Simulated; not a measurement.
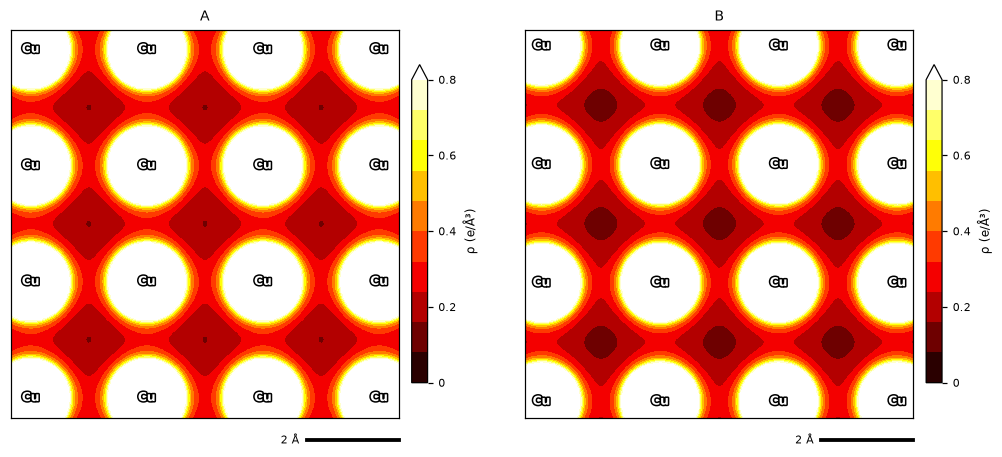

Cu. The valence charge density (pseudo) of two cells that differ in size, on the (110) plane of each (indices in the axes of the calculation cell), at one length scale and on one colour scale: B has 12.0 Å³ an atom and A 11.2.

Computed with DFT PBE, scalar-relativistic, plane waves, PAW.

The larger cell:

```xyz
1
Lattice="0.0000 1.8149 1.8149 1.8149 0.0000 1.8149 1.8149 1.8149 0.0000" Properties=species:S:1:pos:R:3 pbc="T T T"
Cu    0.0000    0.0000    0.0000
```

The smaller cell: a = 2.514 Å, b = 2.514 Å, c = 2.514 Å, α = 60.00°, β = 60.00°, γ = 60.00°.

### What does the compression do to the bonding and the properties?

From the larger cell to the smaller, the shortest Cu–Cu contact goes from 2.57 to 2.51 Å, and the density at its midpoint from 0.26 to 0.29 e/Å³; the pressure goes from 0.0 to 10 GPa.

Run times: of two timed runs behind this (PBE single point), the shorter took 4 s of wall time and the longer 12 s, on one thread of Arm Neoverse V1 or Intel Xeon Platinum 8259CL (Skylake/Cascade Lake). The hosts were shared with other jobs. The program was a development build.
